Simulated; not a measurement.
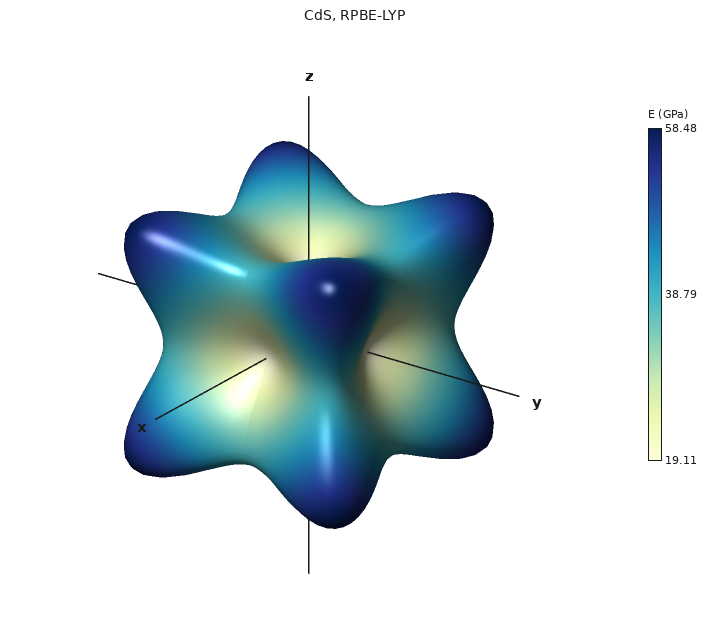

Method: all-electron LAPW DFT, no spin polarisation; elastic constants in Voigt order on the axes of the given cell. Level: RPBE-LYP.

- k mesh: 6×6×6
- occupations: fixed
- potentials: all electron LAPW, scalar relativistic
- wave cutoff: 264.7 eV
- density cutoff: 1059 eV
- program settings: basis error eV/atom 0.001

Structure:
```
CELL_PARAMETERS angstrom
0.00000 2.91650 2.91650
2.91650 0.00000 2.91650
2.91650 2.91650 0.00000
ATOMIC_POSITIONS crystal
Cd 0.00000 0.00000 0.00000
S 0.75000 0.75000 0.75000
```

Figure. Young's modulus as a surface whose radius and colour give its value in each direction for CdS, space group F-43m (No. 216).

Over all directions E runs from 19.1 to 58.5 GPa, a ratio of 3.1, a strong anisotropy. E is 19.1 GPa along x, y and z alike, and 58.5 GPa along the body diagonal x + y + z. The Hill averages are K = 76.6 GPa and G = 13.3 GPa; K/G = 5.76.

Limits of the calculation: cell stressed by over 3 GPa.

Timing: the RPBE-LYP elastic-constant run behind this (2 atoms in its input) took 2.3 min (wall time) on one thread of Intel Xeon Platinum 8259CL (Skylake/Cascade Lake), with a peak memory of 0.42 GiB. The host was shared, and the program was a development build.
